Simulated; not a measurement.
# Single-point calculation of SrLaCuO$_{4}$

System: SrLaCuO$_{4}$ (I4mm, 7 atoms in the cell).
Method: DFT, PBE, plane waves, PAW, no spin polarisation.

The structure derives from a Materials Project entry. Figures and captions count atoms from 1; the log counts them from 0 in places.

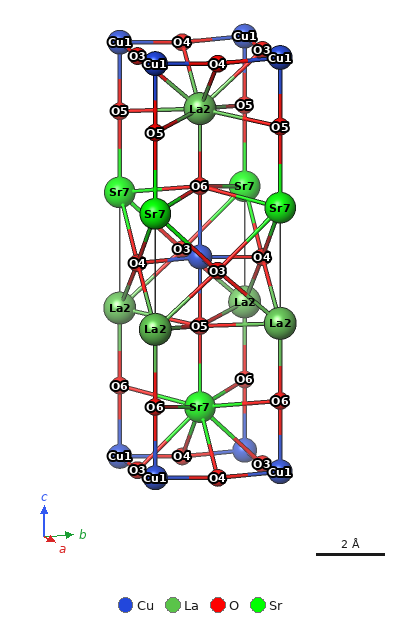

Fig. 1: The structure (ball-and-stick view of the cell 2 times as large as that of the calculation, set on its symmetry axes, seen slightly off an axis; atoms are numbered from 1 in the order of the input). An atom can appear more than once, as a periodic image.

### Input
```yaml
crystal:
  lattice:
    - [-1.9366862351, 1.9366862351, 6.2697575935]
    - [1.9366862351, -1.9366862351, 6.2697575935]
    - [1.9366862351, 1.9366862351, -6.2697575935]
  atoms:
    - { symbol: Cu, position: [0.0021675441, 0.0021675441, 0.0] }
    - { symbol: La, position: [0.3603486333, 0.3603486333, 0.0] }
    - { symbol: O, position: [0.9946553114, 0.4946553114, 0.5] }
    - { symbol: O, position: [0.4946553114, 0.9946553114, 0.5] }
    - { symbol: O, position: [0.8354446452, 0.8354446452, 0.0] }
    - { symbol: O, position: [0.1731002183, 0.1731002183, 0.0] }
    - { symbol: Sr, position: [0.6396283364, 0.6396283364, 0.0] }
basis:
  ecutwfc: 420
  xc_grid: 2
kpoints:
  mp_grid: { grid: [12, 12, 12] }
hamiltonian:
  xc: pbe
scf:
  occupations: { method: gaussian, width: 0.05 }
output:
  forces: true
  eigenvalues: true
  stress: true
```

Hardware: 8 threads of Arm Neoverse V1, 24 GiB of memory available, shared host.

Command:
```bash
dft run input.yaml --threads 8 --pin off --max-ram 14336MiB --backend cpu --events-out ev --progress --plain --runs-dir out
```

### Log
```
basis.fft_grid_basis auto: the FFT boxes are laid along the combinations [[1, 0, 1], [0, 1, 1], [0, 0, 1]] of the cell's own vectors, 3.873, 3.873 and 6.842 Å long. The dense box has 27×27×48 points. Along the cell's own vectors, as sized, it would have 48×48×48, 3.16 times as many. Of the 8 symmetry operations that the crystal satisfies within crystal.symmetry.tolerance (time reversal apart; of a slab, those that keep its plane) the dense box along the cell's own vectors carries 8, and the one as laid loses 6 of those. basis.fft_grid_basis: typed keeps the cell's own vectors: state it where this run's energies or levels are differenced outside the engine with another run's, or held beside a run that keeps those vectors.
Engine: dft, aarch64-unknown-linux-gnu
Pseudopotentials: kind: paw
Pseudopotential: Cu, paw, valence charge 19, recommended cutoff 420 eV (normal), Cu.paw
Pseudopotential: La, paw, valence charge 11, recommended cutoff 420 eV (normal), La.paw
Pseudopotential: O, paw, valence charge 6, recommended cutoff 420 eV (normal), O.paw
Pseudopotential: Sr, paw, valence charge 10, recommended cutoff 420 eV (normal), Sr.paw
Functional definition: PBE
  parameter kappa = 0.804
  parameter beta = 0.06672455060314922
  exchange = pbe_x(kappa = kappa, mu = beta*pi^2/3)
  correlation = pbe_c(beta = beta)
Crystal: 7 atoms, lattice volume = 94.065 Å³
Basis set: ecut = 420 eV, 1889 PW (Γ), FFT grids on a1+a3, a2+a3, a3, exchange–correlation on 54×54×96 points (8 copies of the dense FFT grid, shifted against one another)
Bands: 39, of which v1, the nominal top of the filled ones, is band 32 counted from 1 (31 counted from 0)
Symmetry: 8 space group operations
Space group: I4mm (ITA 107), of the structure as read, at distance tolerance 4.5e-5 Å
k-points: 163 of 1728 (time reversal used)
Non-local potential: Cu, projectors of the file, l = 0: 3, l = 1: 2, l = 2: 3, l = 3: 1
Non-local potential: La, projectors of the file, l = 0: 3, l = 1: 2, l = 2: 2, l = 3: 3
Non-local potential: O, projectors of the file, l = 0: 2, l = 1: 2, l = 2: 1
Non-local potential: Sr, projectors of the file, l = 0: 3, l = 1: 2, l = 2: 2
PAW form: soft (Blöchl's): semilocal exchange-correlation on the pseudo side does not see the compensation charge
PAW one-centre angular grid: Cu, 590 points (default); XC on 64 Gauss nodes
PAW one-centre angular grid: La, 590 points (default); XC on 64 Gauss nodes
PAW one-centre angular grid: O, 110 points (default); XC on 64 Gauss nodes
PAW one-centre angular grid: Sr, 110 points (default); XC on 64 Gauss nodes
Initial density: superposition of atomic densities (neutral atoms: chi_scale 0, normalization atom), corrected by the library's trained network
Initial wavefunctions: pseudopotential atomic-orbital guess
Functional: x = pbe(κ = 0.804, μ = 0.2195149727645171), c = pbe(β = 0.06672455060314922)
SCF iter   1: F=—  HF=-18694.845272 eV  |F-HF|=—  |Δ(HF+E_count)|=         —  Δρ=6.74e-3  dr2=6.68e-2  ethr=1.77e-3  ⟨swp⟩=7.2  Hψ=28287  notcnv=0  defer=1
preconditioner: auto → LDOS  [metal: Δε(μ)=0.010 eV  Ē_g=11.283 eV  σ=0.050 eV  W_gap=0.11  n_scr=32 (ndim 8)  ℏωp=27.6 eV  f_vac=0.014  D(μ)=2.43/eV (n_scr^D=12)  β→1.0]
SCF iter   2: F=—  HF=-18694.836216 eV  |F-HF|=—  |Δ(HF+E_count)|=   9.06e-3  Δρ=3.31e-3  dr2=5.96e-3  ethr=1.04e-4  ⟨swp⟩=2.1  Hψ=11718  notcnv=0  defer=271
SCF iter   3: F=—  HF=-18694.835650 eV  |F-HF|=—  |Δ(HF+E_count)|=   5.65e-4  Δρ=1.56e-3  dr2=2.67e-3  ethr=9.31e-6  ⟨swp⟩=2.2  Hψ=11736  notcnv=0  defer=325
SCF iter   4: F=—  HF=-18694.835262 eV  |F-HF|=—  |Δ(HF+E_count)|=   3.89e-4  Δρ=8.04e-4  dr2=6.88e-4  ethr=4.17e-6  ⟨swp⟩=2.0  Hψ=9402  notcnv=0  defer=287
SCF iter   5: F=—  HF=-18694.835139 eV  |F-HF|=—  |Δ(HF+E_count)|=   1.22e-4  Δρ=1.85e-4  dr2=3.49e-5  ethr=1.07e-6  ⟨swp⟩=2.0  Hψ=7547  notcnv=0  defer=293
SCF iter   6: F=—  HF=-18694.835136 eV  |F-HF|=—  |Δ(HF+E_count)|=   2.79e-6  Δρ=5.78e-5  dr2=2.18e-6  ethr=5.45e-8  ⟨swp⟩=2.0  Hψ=10012  notcnv=0  defer=216
SCF iter   7: F=—  HF=-18694.835136 eV  |F-HF|=—  |Δ(HF+E_count)|=   1.42e-7  Δρ=2.47e-5  dr2=4.54e-7  ethr=3.40e-9  ⟨swp⟩=2.0  Hψ=11236  notcnv=0  defer=217
SCF iter   8: F=-18694.835136 eV  HF=-18694.835136 eV  |F-HF|=6.55e-8  |Δ(HF+E_count)|=   2.04e-8  Δρ=9.95e-6  dr2=7.80e-8  ethr=1.56e-10  ⟨swp⟩=10.3  Hψ=31596  notcnv=0
SCF 1 converged in 8 iterations: F = -18694.835136 eV  dr2 = 7.80e-8
  greatest PAW one-centre occupation: 1.000 electrons in one spin orbital (limit 2), on the Cu atom at site 0 (counted from 0), in its partial waves of l = 0
SCF converged after 8 iterations
Free energy (F): -18694.835136 eV
Harris-Foulkes:  -18694.835136 eV  (|F-HF|=6.55e-8)
Internal energy: -18694.832130 eV  (E = F + TS)
E sigma→0 (E₀):  -18694.833633 eV
Entropy (-TS):   -0.003006 eV (-0.429 meV/atom)
Fermi energy:    10.804491 eV
--- Per-component energies (eV) ---
  E_band       = -489.913818
  E_kinetic    = 1434.015412
  E_local      = -8417.918506  (includes V_loc(G=0)·N_el)
  E_nonlocal   = 872.924645
  E_hartree    = 3553.750434
  E_xc         = -700.153019
  E_vxc        = -805.524668  (∫ρ·V_xc dr)
  E_paw        = -10396.476309  (= ΣΔE_a)
  E_vpaw       = -680.907797  (= ΣTr[D̂ρ^β])
  E_aug_tail   = 0.010008  (compensation charges beyond the density's cutoff)
  E_ewald      = -5040.984795
  E_smearing   = -0.003006  (= −TS)
  E_closure    = -0.000000  (closes the sum)
  Σ components = -18694.835136   (vs F -18694.835136, Δ=0.00e0)
--- Forces (eV/Å), atoms counted from 1 ---
  atom   1  Cu     0.00000000     0.00000000    -0.00032518
  atom   2  La     0.00000000    -0.00000000    -0.00011267
  atom   3  O     -0.00000000     0.00000000    -0.00008186
  atom   4  O      0.00000000     0.00000000    -0.00008186
  atom   5  O      0.00000000    -0.00000000     0.00036498
  atom   6  O      0.00000000    -0.00000000     0.00012163
  atom   7  Sr    -0.00000000     0.00000000    -0.00006368
  max |Σ_I F_I| component: 1.79e-4 eV/Å
--- Stress (GPa, compression-positive) ---
       -0.001145      -0.000000       0.000000
       -0.000000      -0.001145       0.000000
        0.000000       0.000000      -0.004987
  P = ⅓ Tr σ = -0.0024 GPa (-0.024 kbar)
--- Band table (eV; the first three rows and the last of 163) ---
  k-point 0: bands = ["-102.3609", "-59.7698", "-59.7698", "-59.5875", "-22.2742", "-20.1252", "-7.8956", "-6.2620", "-6.2596", "-5.9159", "-4.2495", "-4.2495", "-3.8482", "-3.6813", "-3.6813", "-2.6976", "6.1946", "6.1946", "6.6259", "6.9545", "7.6076", "7.6076", "7.6405", "7.8373", "8.6105", "8.7680", "8.7680", "9.3450", "9.3450", "9.6235", "9.6263", "9.6263", "9.7524", "13.7791", "14.5665", "14.7809", "14.9803", "14.9836", "14.9836"]
  k-point 1: bands = ["-102.3609", "-59.7698", "-59.7698", "-59.5875", "-22.2709", "-20.1168", "-7.8477", "-6.3297", "-6.3273", "-5.9863", "-4.2557", "-4.1830", "-3.8654", "-3.6691", "-3.5550", "-2.7266", "5.9737", "6.1174", "6.5655", "6.8949", "7.3885", "7.4547", "7.7305", "8.0706", "8.4911", "8.7664", "8.9972", "9.1870", "9.3239", "9.3424", "9.7438", "9.7938", "9.9297", "13.8670", "14.6696", "14.7782", "14.9253", "14.9636", "14.9849"]
  k-point 2: bands = ["-102.3609", "-59.7698", "-59.7698", "-59.5875", "-22.2623", "-20.0943", "-7.7175", "-6.5061", "-6.4397", "-6.1154", "-4.2932", "-4.0827", "-3.8688", "-3.6299", "-3.3683", "-2.7939", "5.4851", "5.9020", "6.3822", "6.8120", "7.0985", "7.1512", "7.8412", "8.2863", "8.6267", "8.6897", "8.9499", "9.1159", "9.2105", "9.2539", "9.8315", "10.2442", "10.3466", "14.0961", "14.7125", "14.7792", "14.8572", "14.9372", "14.9453"]
  k-point 162: bands = ["-102.3608", "-59.7698", "-59.7698", "-59.5875", "-22.2727", "-20.1279", "-7.9712", "-6.2597", "-6.2195", "-5.6520", "-4.2760", "-4.2760", "-3.9694", "-3.6485", "-3.6485", "-2.9170", "6.2113", "6.2113", "6.7808", "7.3403", "7.6031", "7.6031", "7.6408", "7.8716", "8.4544", "8.4544", "8.6237", "8.9388", "9.5888", "9.5888", "9.6624", "9.6624", "10.0229", "13.3600", "14.5450", "14.7765", "14.9617", "14.9617", "15.0368"]
```

### Key numbers

```json
{"quantity": "outcome", "value": "converged"}
{"quantity": "space group (tolerance 0.01 Å)", "value": "I4mm (107)"}
{"quantity": "electrons treated", "value": "64"}
{"quantity": "free energy", "value": "−18694.8351 eV"}
{"quantity": "Fermi energy", "value": "10.804 eV"}
{"quantity": "gap on the k-point mesh", "value": "none (metallic)"}
{"quantity": "pressure", "value": "0.00 GPa"}
{"quantity": "largest force (length of the vector)", "value": "under 0.001 eV/Å"}
{"quantity": "wall time", "value": "9 s (CPU time 69 s)"}
{"quantity": "peak memory", "value": "0.79 GiB"}
```

### Remarks

Settings chosen away from the usual ones: basis.xc_grid set to 2. The run has no spin polarisation, so a magnetic state may lie lower.
